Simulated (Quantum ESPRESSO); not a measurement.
**Run report: NbRu, relaxation of cell and atoms (part 4 of 4)**

NbRu (P4/mmm, 2 atoms in the cell); Kohn-Sham DFT of a periodic cell, PBEsol, PseudoDojo 0.4.1 SR PBEsol standard, no spin polarisation (Quantum ESPRESSO 7.5); cutoff 1142.88 eV, 9×9×8 k-mesh, fermi-dirac of 0.05 eV. The structure derives from an entry of the Crystallography Open Database.

Geometry of the input (Å; fractional positions):
```
3.0000  0.0000  0.0000
0.0000  3.0000  0.0000
0.0000  0.0000  3.3800
Ru 0.5000  0.5000  0.5000
Nb 0.0000  0.0000  0.0000
```

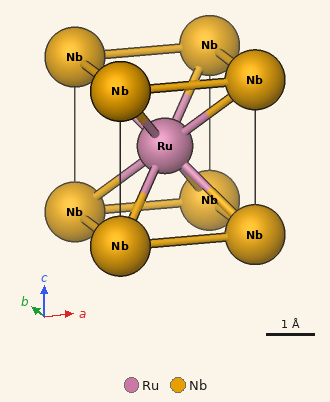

**Figure 1.** The structure as given in the input (ball-and-stick view of the cell of the calculation, seen slightly off an axis).

## What the program printed, continued
```
          k = 0.3294 0.3294 0.0000 (  2712 PWs)   bands (ev):

   -51.4760 -33.8436 -21.5782 -21.5677 -21.5103 -10.1392 -10.1048  -9.8613
    16.0275  16.4127  17.2710  17.9575  19.1892  20.2190  22.0452  22.9429
    22.9882  23.4775  25.4465  27.7767  32.5717  35.1485

          k = 0.3294 0.3294 0.1115 (  2713 PWs)   bands (ev):

   -51.4756 -33.8412 -21.5760 -21.5680 -21.5194 -10.1354 -10.1090  -9.8905
    16.3084  16.6129  17.3145  17.8732  19.1383  19.7649  22.0001  22.8710
    22.9757  24.3859  24.7789  28.7968  32.1455  33.9176

          k = 0.3294 0.3294 0.2230 (  2722 PWs)   bands (ev):

   -51.4745 -33.8355 -21.5706 -21.5687 -21.5413 -10.1263 -10.1191  -9.9602
    16.9654  17.0921  17.4619  17.9429  18.8607  18.9547  21.9513  22.5911
    23.2684  24.0843  25.8697  30.5722  31.1321  32.6011

          k = 0.3294 0.3294 0.3344 (  2725 PWs)   bands (ev):

   -51.4734 -33.8297 -21.5695 -21.5651 -21.5631 -10.1293 -10.1170 -10.0291
    17.1272  17.7407  17.8228  18.3183  18.5599  18.6040  21.4609  22.2362
    23.6869  23.8405  27.3361  30.0082  31.5124  32.3595

          k = 0.3294 0.3294-0.4459 (  2706 PWs)   bands (ev):

   -51.4729 -33.8273 -21.5721 -21.5698 -21.5628 -10.1335 -10.1129 -10.0577
    17.3472  17.4319  18.0915  18.2107  18.6772  19.1600  20.9057  22.0965
    23.7928  23.8875  28.6434  28.7766  31.0926  33.3979

          k = 0.3294 0.4392 0.0000 (  2703 PWs)   bands (ev):

   -51.4732 -33.8314 -21.6110 -21.5733 -21.5059 -10.2342 -10.0996  -9.8493
    15.9161  16.1424  17.1465  17.3820  19.9119  21.1884  22.1994  23.0112
    23.7912  24.3922  25.2500  26.5171  33.1965  34.1930

          k = 0.3294 0.4392 0.1115 (  2706 PWs)   bands (ev):

   -51.4728 -33.8290 -21.6100 -21.5714 -21.5149 -10.2349 -10.1030  -9.8790
    16.1538  16.3391  17.2152  17.4266  19.7932  20.7707  22.1394  22.8544
    23.1778  24.9914  25.5841  27.4275  32.7601  33.9546

          k = 0.3294 0.4392 0.2230 (  2711 PWs)   bands (ev):

   -51.4717 -33.8232 -21.6075 -21.5669 -21.5366 -10.2366 -10.1108  -9.9503
    16.6954  16.7893  17.4884  17.6996  19.3404  19.9420  21.8951  22.3286
    23.3461  24.8617  27.1743  28.9466  31.4832  33.4534

          k = 0.3294 0.4392 0.3344 (  2715 PWs)   bands (ev):

   -51.4706 -33.8174 -21.6052 -21.5627 -21.5577 -10.2387 -10.1177 -10.0214
    17.0877  17.3353  17.8484  18.1895  18.8438  19.3974  21.3939  22.0354
    23.7178  24.8336  28.5677  30.0431  30.3831  32.1676

          k = 0.3294 0.4392-0.4459 (  2722 PWs)   bands (ev):

   -51.4702 -33.8150 -21.6043 -21.5676 -21.5598 -10.2397 -10.1197 -10.0514
    17.5020  17.5468  17.8420  17.8808  19.2168  19.3505  20.9246  21.9447
    23.8980  24.8338  29.5224  29.6028  30.1709  31.7355

          k = 0.4392 0.4392 0.0000 (  2690 PWs)   bands (ev):

   -51.4704 -33.8186 -21.6136 -21.6120 -21.5018 -10.2100 -10.2046  -9.8344
    15.5776  15.8152  16.8583  16.9377  21.1992  22.1031  23.0566  23.3419
    23.7612  25.2633  25.5614  25.8257  32.9605  33.4613

          k = 0.4392 0.4392 0.1115 (  2700 PWs)   bands (ev):

   -51.4700 -33.8164 -21.6111 -21.6099 -21.5105 -10.2140 -10.2099  -9.8667
    15.8381  16.0586  16.9389  17.0238  21.0593  21.7250  22.4336  22.6878
    23.8395  25.2833  26.3538  27.0748  32.4706  33.1489

          k = 0.4392 0.4392 0.2230 (  2717 PWs)   bands (ev):

   -51.4689 -33.8108 -21.6050 -21.6048 -21.5313 -10.2238 -10.2226  -9.9438
    16.5310  16.6792  17.1947  17.3355  20.4051  20.4955  22.0211  22.0312
    24.0515  25.2619  28.1216  28.9011  30.9615  32.9265

          k = 0.4392 0.4392 0.3344 (  2725 PWs)   bands (ev):

   -51.4679 -33.8053 -21.5996 -21.5989 -21.5521 -10.2353 -10.2334 -10.0200
    17.2252  17.4973  17.6504  17.9550  19.3501  19.3883  21.4676  21.8439
    24.3095  25.2874  29.6756  29.7713  30.7147  32.2771

          k = 0.4392 0.4392-0.4459 (  2716 PWs)   bands (ev):

   -51.4674 -33.8030 -21.5975 -21.5964 -21.5607 -10.2405 -10.2373 -10.0514
    17.6688  17.7995  18.1434  18.4965  18.6677  18.7437  21.0274  21.8137
    24.4393  25.3007  29.2630  30.6916  31.2958  31.8478

     the Fermi energy is    21.3454 ev

!    total energy              =    -326.57678931 Ry
     estimated scf accuracy    <          8.9E-13 Ry
     smearing contrib. (-TS)   =      -0.00177312 Ry
     internal energy E=F+TS    =    -326.57501620 Ry

     The total energy is F=E-TS. E is the sum of the following terms:
     one-electron contribution =     -53.38997843 Ry
     hartree contribution      =      46.04873630 Ry
     xc contribution           =     -59.95612067 Ry
     ewald contribution        =    -259.27765340 Ry

     convergence has been achieved in  11 iterations

     Forces acting on atoms (cartesian axes, Ry/au):

     atom    1 type  1   force =     0.00000000    0.00000000    0.00000000
     atom    2 type  2   force =     0.00000000    0.00000000    0.00000000

     Total force =     0.000000     Total SCF correction =     0.000000

     Computing stress (Cartesian axis) and pressure

          total   stress  (Ry/bohr**3)                   (kbar)     P=        0.27
   0.00000250   0.00000000   0.00000000            0.37        0.00        0.00
   0.00000000   0.00000250   0.00000000            0.00        0.37        0.00
   0.00000000   0.00000000   0.00000048            0.00        0.00        0.07

=------------------------------------------------------------------------------=
   JOB DONE.
=------------------------------------------------------------------------------=
```

## Results in brief

```tsv
quantity	value
outcome	converged
space group (tolerance 0.01 Å)	P4/mmm (123)
electrons treated	29
free energy	−4443.3036 eV
Fermi energy	21.345 eV
gap on the k-point mesh	none (metallic)
pressure	0.03 GPa
final volume	31.00 Å³
largest force (length of the vector) at the end	under 0.001 eV/Å
final cell	a = 3.036 Å, b = 3.036 Å, c = 3.364 Å, α = 90.00°, β = 90.00°, γ = 90.00°
hardware	2 threads of Intel Xeon (Granite Rapids), 32 GiB of memory available, shared host
wall time	100 s (CPU time 3.3 min)
peak memory	0.18 GiB
```
